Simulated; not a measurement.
# Geometry relaxation, with input and output: Ni (part 2 of 2)

The same run, continued: Ni (Fm-3m, 1 atom in the cell); DFT PBE, scalar-relativistic, plane waves, PAW, spin-polarised; cutoff 420 eV, 20×20×20 k-mesh, Gaussian smearing of 0.1 eV, collinear spins. The structure derives from a Materials Project entry.

Geometry of the input (Å; fractional positions):
```
0.0000  1.7600  1.7600
1.7600  0.0000  1.7600
1.7600  1.7600  0.0000
Ni 0.0000  0.0000  0.0000
```

The program's output, continued:
```
SCF iter   1: F=—  HF=-5839.725617 eV  |F-HF|=—  |Δ(HF+E_count)|=         —  Δρ=4.83e-6 (↑2.50e-6 ↓4.83e-6)  dr2=3.59e-9  dr2_m=1.54e-10  M=0.638 μB ∫|m|=0.730 μB  β_m=0.65  ethr=1.38e-7  ⟨swp⟩=2.4  Hψ=52748  notcnv=0
eigensolver tolerance schedule: the retry pair's looser diagonalisation over-reported the residual by 6936.57 of it (diagonalisation noise at 0.45 of the residual, at the tolerance the schedule requests for it); recorded, not acted on — ethr = c·dr2/N_el stays at c = 1.0e-1
preconditioner: auto → none  [metal: Δε(μ)=0.003 eV  Ē_g=16.730 eV  σ=0.100 eV  W_gap=0.02  n_scr=0 (ndim 8)  ℏωp=35.6 eV  f_vac=0.000  D(μ)=1.71/eV (n_scr^D=26)]
SCF iter   2: F=—  HF=-5839.725617 eV  |F-HF|=—  |Δ(HF+E_count)|=   9.49e-8  Δρ=4.55e-6 (↑4.54e-6 ↓4.55e-6)  dr2=4.43e-9  dr2_m=8.04e-13  M=0.638 μB ∫|m|=0.730 μB  β_m=0.30  ethr=2.00e-11  ⟨swp⟩=2.9  Hψ=13487  notcnv=0
SCF iter   3: F=—  HF=-5839.725617 eV  |F-HF|=—  |Δ(HF+E_count)|=   1.73e-9  Δρ=1.20e-6 (↑5.22e-7 ↓1.20e-6)  dr2=1.73e-10  dr2_m=1.85e-11  M=0.638 μB ∫|m|=0.730 μB  β_m=0.42  ethr=2.00e-11  ⟨swp⟩=2.1  Hψ=9695  notcnv=0
SCF iter   4: F=—  HF=-5839.725617 eV  |F-HF|=—  |Δ(HF+E_count)|=  7.00e-11  Δρ=5.41e-7 (↑5.41e-7 ↓5.33e-7)  dr2=5.91e-11  dr2_m=5.76e-14  M=0.638 μB ∫|m|=0.730 μB  β_m=0.44  ethr=1.00e-12  ⟨swp⟩=2.4  Hψ=11098  notcnv=0
SCF iter   5: F=—  HF=-5839.725617 eV  |F-HF|=—  |Δ(HF+E_count)|=  2.36e-11  Δρ=8.85e-8 (↑5.08e-8 ↓8.85e-8)  dr2=6.56e-13  dr2_m=2.16e-13  M=0.638 μB ∫|m|=0.730 μB  β_m=0.72  ethr=1.00e-12  ⟨swp⟩=1.1  Hψ=7377  notcnv=0
SCF iter   6: F=-5839.725617 eV  HF=-5839.725617 eV  |F-HF|=1.09e-11  |Δ(HF+E_count)|=  1.46e-11  Δρ=2.45e-7 (↑1.22e-7 ↓2.45e-7)  dr2=7.73e-12  dr2_m=4.24e-13  M=0.638 μB ∫|m|=0.730 μB  ethr=1.00e-12  ⟨swp⟩=3.1  Hψ=25645  notcnv=0
SCF 4 converged in 6 iterations: F = -5839.725617 eV  dr2 = 7.73e-12
relax step   4: F+E_penalty+E_count = -5839.72561743 eV  Δ(F+E_penalty+E_count) = +5.133e-6 eV  max|allowed force component| = 0.000e0 eV/Å  Δτ_max = 0.0000 Å  P = +0.006 GPa  Ω = 10.889 Å³  stress off target by 6.10e-3 GPa  SCF on the basis re-selected at this cell (its energy is not comparable with the rows above)  (6 SCF iters)
```

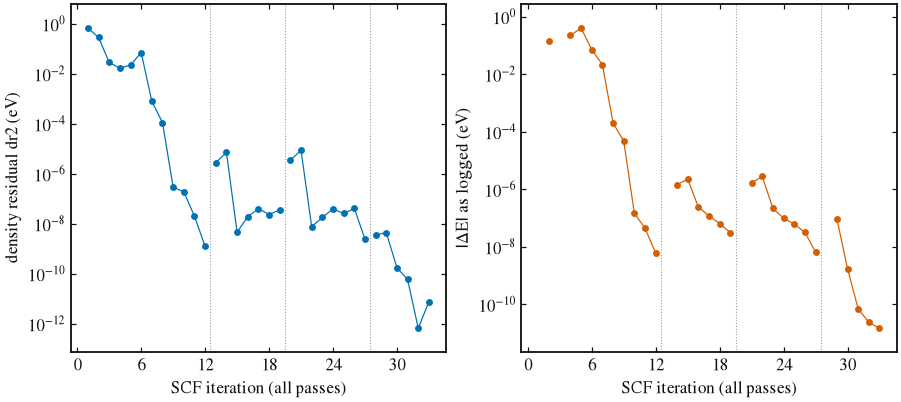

Convergence of the self-consistent field: density residual dr2 and size of the energy change against the SCF iteration. The dotted lines part the SCF passes of the relaxation: geometry steps, rejected trials and re-solves on a re-selected basis. The passes take 12, 7, 8 and 6 iterations.

```
basis re-selected at this cell: Δ(F+E_penalty+E_count) = +5.133e-6 eV, ΔP = +0.002 GPa vs the last step (what re-selecting the basis moved, of the pressure what is left beyond the Pulay correction that the steps carried, after the strain that the cell walked since its last selection, with what the two solves' SCF thresholds leave and, on support functions, any second-order correction that the steps lacked; it is no measure of the basis error at this ecutwfc). This SCF's stress stands 6.10e-3 GPa from its target on what of the cell is left free (relax.cell.stress_tol is 5.00e-2 GPa) and its largest allowed force component is 0.00e0 eV/Å (relax.f_tol is 5.00e-3 eV/Å): within both
SCF converged after 6 iterations
Magnetization: 0.6382 μB (9.3191 up, 8.6809 down)
Absolute magnetization: 0.7311 μB (∫|ρ↑−ρ↓|, with the PAW one-centre terms)
Spin contamination: 0.0072 ħ² per cell (⟨S²⟩ above its minimum at these occupations)
Per-site moments (μB) at R_I (Å): [(0.6774874573279324, 1.0262756165507112)]
Free energy (F): -5839.725617 eV
Harris-Foulkes:  -5839.725617 eV  (|F-HF|=1.09e-11)
Internal energy: -5839.717091 eV  (E = F + TS)
E sigma→0 (E₀):  -5839.721354 eV
Entropy (-TS):   -0.008526 eV (-8.526 meV/atom)
Fermi energy:    18.170194 eV
--- Per-component energies (eV) ---
  E_band       = -284.669405
  E_kinetic    = 282.073999
  E_local      = -3438.360739  (includes V_loc(G=0)·N_el)
  E_nonlocal   = 635.505246
  E_hartree    = 1435.212401
  E_xc         = -84.796554
  E_vxc        = -109.344785  (∫ρ·V_xc dr)
  E_paw        = -1629.600860  (= ΣΔE_a)
  E_vpaw       = -524.968299  (= ΣTr[D̂ρ^β])
  E_aug_tail   = 0.000586  (compensation charges beyond the density's cutoff)
  E_ewald      = -3039.751170
  E_smearing   = -0.008526  (= −TS)
  E_closure    = 0.000000  (closes the sum)
  Σ components = -5839.725617   (vs F -5839.725617, Δ=0.00e0)
--- Forces (eV/Å), atoms counted from 1 ---
  atom   1  Ni     0.00000000    -0.00000000    -0.00000000
  max |Σ_I F_I| component: 1.13e-32 eV/Å
--- Stress (GPa, compression-positive) ---
        0.006096      -0.000000      -0.000000
       -0.000000       0.006096       0.000000
        0.000000       0.000000       0.006096
  P = ⅓ Tr σ = 0.0061 GPa (0.061 kbar)
--- Band table (eV; the first three rows and the last of 512) ---
  k-point 0 ↑: bands = ["-85.5166", "-45.7740", "-45.7740", "-45.7740", "9.0444", "15.6968", "15.6968", "15.6968", "16.8889", "16.8889", "41.6468", "45.6104", "45.6104", "45.6104"]
  k-point 1 ↑: bands = ["-85.5158", "-45.7794", "-45.7747", "-45.7747", "9.1424", "15.6711", "15.7191", "15.7191", "16.8793", "16.8793", "41.3504", "44.2033", "45.3294", "45.3294"]
  k-point 2 ↑: bands = ["-85.5134", "-45.7949", "-45.7770", "-45.7770", "9.4330", "15.6001", "15.7794", "15.7794", "16.8567", "16.8567", "39.9185", "42.9621", "44.7796", "44.7796"]
  k-point 255 ↓: bands = ["-84.6185", "-45.0891", "-45.0891", "-45.0261", "14.7433", "15.6695", "15.6695", "17.3953", "18.5690", "26.0026", "26.0026", "28.2274", "29.2799", "48.2671"]
--- Relaxed structure (3 steps of the walk, 3 accepted, 1 SCFs on fresh bases) ---
  F+E_penalty+E_count = -5839.72561743 eV   max|allowed force component| = 0.000e0 eV/Å   (the final SCF, on the basis selected at the relaxed cell)
  cell:  # Å, volume = 10.8894 Å³
    - [4.171835851933264e-34, 1.7592398735258494, 1.7592398735258494]
    - [1.7592398735258494, -1.4808424970602803e-34, 1.7592398735258494]
    - [1.7592398735258494, 1.7592398735258494, -9.601591674487627e-34]
  atoms:
    - { symbol: Ni, position: [0.0, 0.0, 0.0] }
--- Löwdin populations: 1 site ---
  site symbol       q [e]    m [muB]
     0     Ni     17.7788     0.6689
  spilling = 0.012287 (of n_electrons = 18.000000)
```

Trajectory as extended XYZ (Å, eV, eV/Å), 4 frames, from step=1 to step=4:
```
1
Lattice="0.0000 1.7600 1.7600 1.7600 0.0000 1.7600 1.7600 1.7600 0.0000" Properties=species:S:1:pos:R:3:forces:R:3 step=1 energy=-5839.72561 pressure_GPa=-0.24
Ni    0.0000    0.0000    0.0000    0.0000   0.0000   0.0000
1
Lattice="0.0000 1.7596 1.7596 1.7596 0.0000 1.7596 1.7596 1.7596 0.0000" Properties=species:S:1:pos:R:3:forces:R:3 step=2 energy=-5839.72562 pressure_GPa=-0.12
Ni    0.0000    0.0000    0.0000    0.0000   0.0000   0.0000
1
Lattice="0.0000 1.7592 1.7592 1.7592 0.0000 1.7592 1.7592 1.7592 0.0000" Properties=species:S:1:pos:R:3:forces:R:3 step=3 energy=-5839.72562 pressure_GPa=0.00
Ni    0.0000    0.0000    0.0000    0.0000   0.0000   0.0000
1
Lattice="0.0000 1.7592 1.7592 1.7592 0.0000 1.7592 1.7592 1.7592 0.0000" Properties=species:S:1:pos:R:3:forces:R:3 step=4 energy=-5839.72562 pressure_GPa=0.01
Ni    0.0000    0.0000    0.0000    0.0000   0.0000   0.0000
```

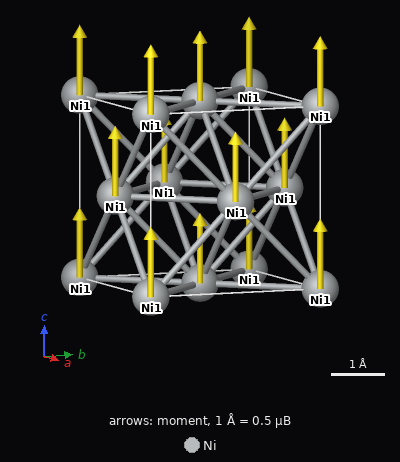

Magnetic moments of the sites as yellow arrows (ball-and-stick view of the cell 4 times as large as that of the calculation, set on its symmetry axes, seen slightly off an axis; atoms are numbered from 1 in the order of the input); small moments hardly show. The run is collinear, so the axis drawn is arbitrary. Site moments: Ni1 (0.68 μB). They are counted near the atoms and needn't add up to the moment of the cell.

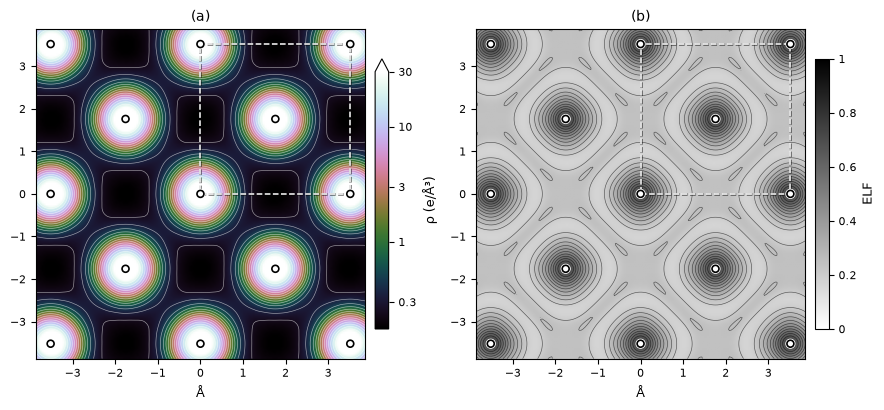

(a) valence pseudo-density; (b) ELF on the (010) plane of the conventional cell. Circles mark the nuclei in the plane (Ni). Ni–Ni (2.49 Å): ρ at the midpoint is about 0.32 e/Å³; the ELF is about 0.25 at the midpoint (no shared electron pair). Away from the nuclei the density in this plane falls to 0.17 e/Å³ at its lowest. The strong features right at Ni lie inside the PAW spheres (semicore, d or f shells) and say nothing about bonding. The plotted fields are those of the smooth pseudo-waves, so they aren't physical inside the PAW spheres.

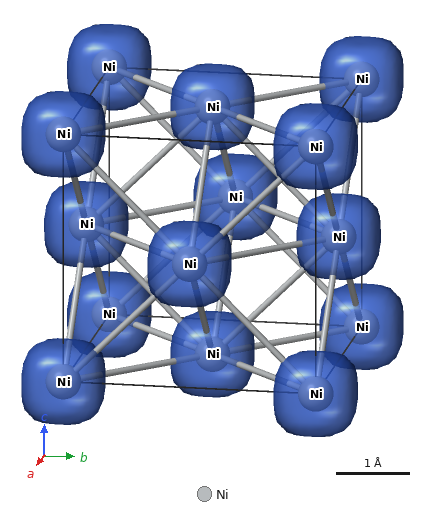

Isosurface of the spin density at +0.15 e/Å³ (blue), seen slightly off an axis. Sticks mark near contacts. The outline is the cell set on symmetry axes. The cell of the calculation (1 atoms) carries 0.6 μB net.

Summary:

- outcome: converged
- space group (tolerance 0.01 Å): Fm-3m (225)
- electrons treated: 18
- free energy: −5839.7256 eV
- Fermi energy: 18.170 eV
- gap on the k-point mesh: none (metallic)
- net moment of the cell: 0.64 μB
- integrated absolute moment: 0.73 μB
- pressure: 0.01 GPa
- final volume: 10.89 Å³
- largest force (length of the vector) at the end: under 0.001 eV/Å
- final cell: a = 2.488 Å, b = 2.488 Å, c = 2.488 Å, α = 60.00°, β = 60.00°, γ = 60.00°
- wall time: 11 s (CPU time 36 s)
- peak memory: 0.43 GiB

Hardware: 4 threads of Arm Neoverse V1. The host was shared with other jobs. The program was a development build.
